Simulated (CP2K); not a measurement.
# Energy of LaAg along an even scaling of the cell

System: LaAg (2 atoms in the cell).
Method: Kohn-Sham DFT of a periodic cell, LDA, GTH-PADE with UZH-TZVP basis, no spin polarisation (CP2K 2026.2).

The 6 runs differ only in the geometry, by an even scaling of the cell at fixed fractional positions. The structure derives from an entry of the Crystallography Open Database.

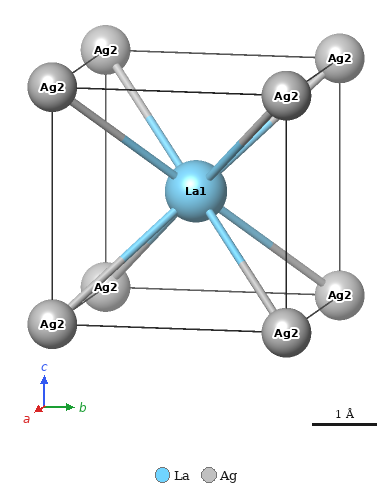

Figure 1. The structure of run 4 (ball-and-stick view of the cell of the calculation, seen slightly off an axis; atoms are numbered from 1 in the order of the input). An atom can appear more than once, as a periodic image.

## Input of run 4
```
&GLOBAL
  PROJECT laag_eos
  RUN_TYPE ENERGY_FORCE
  PRINT_LEVEL LOW
&END GLOBAL
&FORCE_EVAL
  METHOD QS
  STRESS_TENSOR ANALYTICAL
  &DFT
    BASIS_SET_FILE_NAME BASIS_MOLOPT_UCL
    BASIS_SET_FILE_NAME BASIS_MOLOPT_UZH
    POTENTIAL_FILE_NAME GTH_POTENTIALS
    WFN_RESTART_FILE_NAME previous-RESTART.kp
    &MGRID
      CUTOFF 450
      REL_CUTOFF 60
      NGRIDS 5
    &END MGRID
    &QS
      METHOD GPW
      EPS_DEFAULT 1.0E-9
    &END QS
    &KPOINTS
      SCHEME MONKHORST-PACK 7 7 7
      GAMMA_CENTERED T
      SYMMETRY T
      SYMMETRY_BACKEND SPGLIB
    &END KPOINTS
    &SCF
      SCF_GUESS RESTART
      EPS_SCF 1.0E-6
      MAX_SCF 100
      ADDED_MOS 18
      CHOLESKY OFF
      EPS_EIGVAL 1.0E-7
      &DIAGONALIZATION ON
        ALGORITHM STANDARD
      &END DIAGONALIZATION
      &MIXING ON
        METHOD BROYDEN_MIXING
        ALPHA 0.4
        BETA 1.5
        NBUFFER 8
      &END MIXING
      &SMEAR ON
        METHOD FERMI_DIRAC
        ELECTRONIC_TEMPERATURE [K] 116.045
      &END SMEAR
    &END SCF
    &XC
      &XC_FUNCTIONAL
        &LDA_X
        &END LDA_X
        &LDA_C_PW
        &END LDA_C_PW
      &END XC_FUNCTIONAL
    &END XC
    &PRINT
      &KPOINTS ON
      &END KPOINTS
      &MULLIKEN ON
      &END MULLIKEN
      &MO ON
        ENERGIES T
        OCCUPATION_NUMBERS T
        &EACH
          QS_SCF 0
        &END EACH
        ADD_LAST NUMERIC
      &END MO
    &END PRINT
  &END DFT
  &SUBSYS
    &CELL
      ABC 3.7849013879 3.7849013879 3.7849013879
      ALPHA_BETA_GAMMA 90.0000000000 90.0000000000 90.0000000000
      PERIODIC XYZ
    &END CELL
    &COORD
      La  1.8924506940 1.8924506940 1.8924506940
      Ag  0.0000000000 0.0000000000 0.0000000000
    &END COORD
    &KIND La
      BASIS_SET TZVP-MOLOPT-SR-GTH-q11
      POTENTIAL GTH-PADE-q11
    &END KIND
    &KIND Ag
      BASIS_SET TZVP-MOLOPT-PBE-GTH-q11
      POTENTIAL GTH-PADE-q11
    &END KIND
    &PRINT
      &ATOMIC_COORDINATES ON
      &END ATOMIC_COORDINATES
      &CELL ON
      &END CELL
    &END PRINT
  &END SUBSYS
  &PRINT
    &FORCES ON
    &END FORCES
    &STRESS_TENSOR ON
    &END STRESS_TENSOR
  &END PRINT
&END FORCE_EVAL
```

Command:
```bash
OMP_NUM_THREADS=1 cp2k.psmp -i laag_eos.inp -o laag_eos.out
```

Lattice vectors (Å) and fractional positions of run 4:
```
   3.784901    0.000000    0.000000
   0.000000    3.784901    0.000000
   0.000000    0.000000    3.784901
La  0.500000  0.500000  0.500000
Ag  0.000000  0.000000  0.000000
```

Run 3 differs from it as follows:
```diff
-      ABC 3.7849013879 3.7849013879 3.7849013879
+      ABC 3.7347643403 3.7347643403 3.7347643403
-      La  1.8924506940 1.8924506940 1.8924506940
+      La  1.8673821701 1.8673821701 1.8673821701
```

## Results, with one run withheld

| run | volume per atom (Å³) | free energy per atom, from the lowest run given (meV) | pressure (GPa) |
| --- | --- | --- | --- |
| 1 | 24.984 | 3.30 | 1.77 |
| 2 | 25.516 | 0.00 | 0.25 |
| 3 | 26.047 | ? | ? |
| 4 | 27.110 | 16.51 | −3.33 |
| 5 | 27.642 | 29.14 | −4.26 |
| 6 | 28.173 | 44.72 | −5.11 |

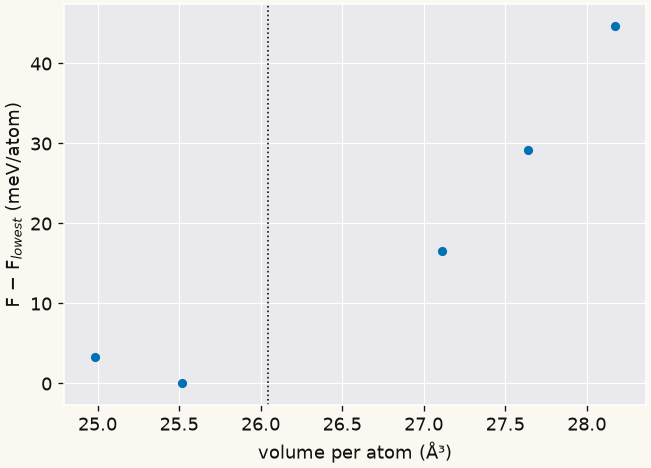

Figure 2. Free energy per atom of the runs given; the dotted line marks run 3.

Estimate the energy of run 3 from the others.

A cubic polynomial in V^(−2/3) (the Birch–Murnaghan form), fitted to the 5 runs given, misses them by at most 0.02 meV per atom. With x = V^(−2/3) − 0.11212 Å⁻², it reads F = 7.9688 − 5358 x + 8.8271e+05 x² + 3.585e+06 x³ (meV per atom). At run 3 it gives 1.46 meV per atom, and the run itself gives 1.46. The slope of the fit gives a pressure −dF/dV of −1.10 GPa there, and the run prints −1.10 GPa. The fit has its minimum at 25.608 Å³ per atom, where V d²F/dV² gives 67.4 GPa: the bulk modulus at this level, since symmetry fixes the shape and the positions.

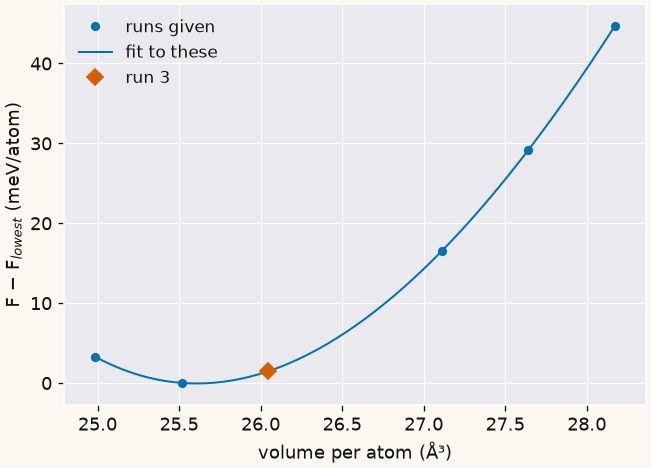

Figure 3. The fit and the withheld run.

## Some lines of the output (run 3)
```
[...]
  Step     Update method      Time    Convergence         Total energy    Change
  Fermi energy:                                                 0.33659425850493
  Total energy:                                               -68.75165116094590
  Total energy (extrapolated to T->0):                        -68.75162735238791
 MO| E(Fermi):            0.336594 a.u.          9.159196 eV
 MO| Band gap:            0.000000 a.u.          0.000000 eV
 MO| Band gap:            0.005053 a.u.          0.137503 eV
 MO| Band gap:            0.000218 a.u.          0.005930 eV
 MO| Band gap:            0.034758 a.u.          0.945802 eV
 MO| Band gap:            0.062024 a.u.          1.687769 eV
 MO| Band gap:            0.055000 a.u.          1.496621 eV
 MO| Band gap:            0.051616 a.u.          1.404549 eV
 MO| Band gap:            0.037042 a.u.          1.007975 eV
 MO| Band gap:            0.052531 a.u.          1.429448 eV
```

Time and hardware: 6 timed runs behind this (LDA single point; inputs of 2 atoms) took 54 to 76 s of wall time each (median 70 s), on one thread of Arm Neoverse V2. The hosts were shared with other jobs, which can slow a run.
